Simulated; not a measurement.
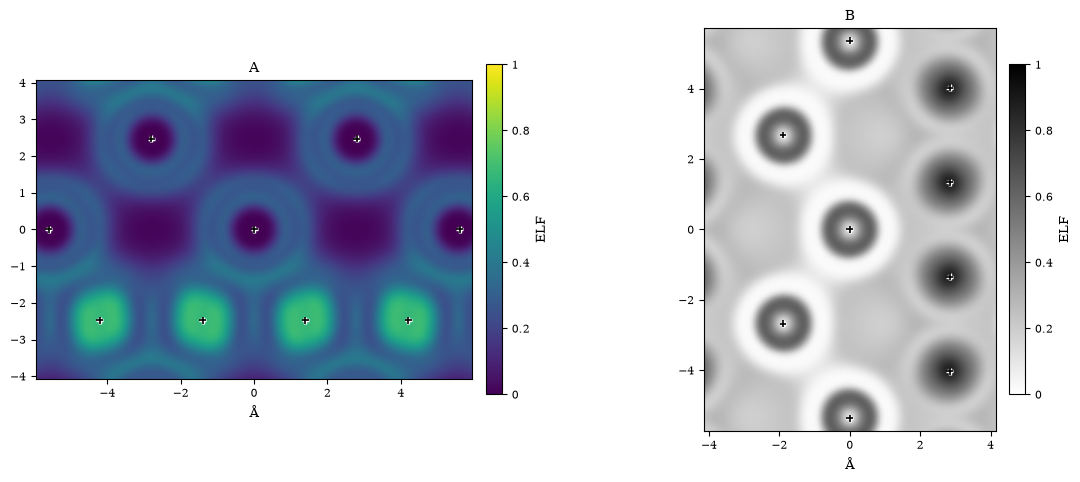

The electron localisation function of 2 systems, each on a plane through atoms (crosses mark nuclei in the plane).

Computed with an electronic-structure code, DFT r2SCAN, scalar-relativistic, plane waves, PAW.

System 1: NaAg$_{2}$, the (101) plane of the conventional cell. Space group Fd-3m; changed on purpose from its base cell (volume × 0.88); computed pressure about 10 GPa in this cell.

```yaml
crystal:
  lattice:
    - [7.58737, 0.00000, 0.00000]
    - [0.00000, 7.58737, 0.00000]
    - [0.00000, 0.00000, 7.58737]
  atoms:
    - { symbol: Na, position: [0.00000, 0.00000, 0.00000] }
    - { symbol: Na, position: [0.50000, 0.50000, 0.00000] }
    - { symbol: Na, position: [0.50000, 0.00000, 0.50000] }
    - { symbol: Na, position: [0.00000, 0.50000, 0.50000] }
    - { symbol: Na, position: [0.25000, 0.25000, 0.25000] }
    - { symbol: Na, position: [0.75000, 0.75000, 0.25000] }
    - { symbol: Na, position: [0.75000, 0.25000, 0.75000] }
    - { symbol: Na, position: [0.25000, 0.75000, 0.75000] }
    - { symbol: Ag, position: [0.62500, 0.12500, 0.12500] }
    - { symbol: Ag, position: [0.12500, 0.62500, 0.12500] }
    - { symbol: Ag, position: [0.12500, 0.12500, 0.62500] }
    - { symbol: Ag, position: [0.62500, 0.62500, 0.62500] }
    - { symbol: Ag, position: [0.62500, 0.37500, 0.37500] }
    - { symbol: Ag, position: [0.12500, 0.87500, 0.37500] }
    - { symbol: Ag, position: [0.12500, 0.37500, 0.87500] }
    - { symbol: Ag, position: [0.62500, 0.87500, 0.87500] }
    - { symbol: Ag, position: [0.87500, 0.37500, 0.12500] }
    - { symbol: Ag, position: [0.37500, 0.87500, 0.12500] }
    - { symbol: Ag, position: [0.37500, 0.37500, 0.62500] }
    - { symbol: Ag, position: [0.87500, 0.87500, 0.62500] }
    - { symbol: Ag, position: [0.87500, 0.12500, 0.37500] }
    - { symbol: Ag, position: [0.37500, 0.62500, 0.37500] }
    - { symbol: Ag, position: [0.37500, 0.12500, 0.87500] }
    - { symbol: Ag, position: [0.87500, 0.62500, 0.87500] }
```

System 2: SnPt, the (110) plane of the conventional cell. Space group P6₃/mmc; changed on purpose from its base cell (volume × 1.10, shape and atoms relaxed); computed pressure about −11 GPa in this cell.

```
Sn Pt
1.0
     4.28987    0.00000    0.00000
    -2.14493    3.71513    0.00000
     0.00000    0.00000    5.60087
Sn Pt
2 2
Direct
  0.33333 0.66667 0.25000
  0.66667 0.33333 0.75000
  0.00000 0.00000 0.00000
  0.00000 0.00000 0.50000
```

Match each panel to its system.

Panel A is system 2, SnPt: the plane holds Sn and Pt. Pt–Pt (2.80 Å): the ELF is about 0.35 at the midpoint (no localised pair shows between them). Panel B is system 1, NaAg$_{2}$: the plane holds Na and Ag. Ag–Ag (2.68 Å): the ELF is about 0.20 at the midpoint (no localised pair shows between them).

Wall times: r2SCAN single point (6 atoms), 25 s on one thread of Arm Neoverse V2; r2SCAN fixed-volume relaxation (4 atoms), 3.5 min on one thread of Arm Neoverse V1. Launch command: `dft run input.yaml --threads 1 --pin off --max-ram 2560MiB --backend cpu --events-out ev --progress --plain --runs-dir out`. The times give a sense of scale, and aren't a controlled comparison. The hosts were shared, so the times are rough. The program was a development build.
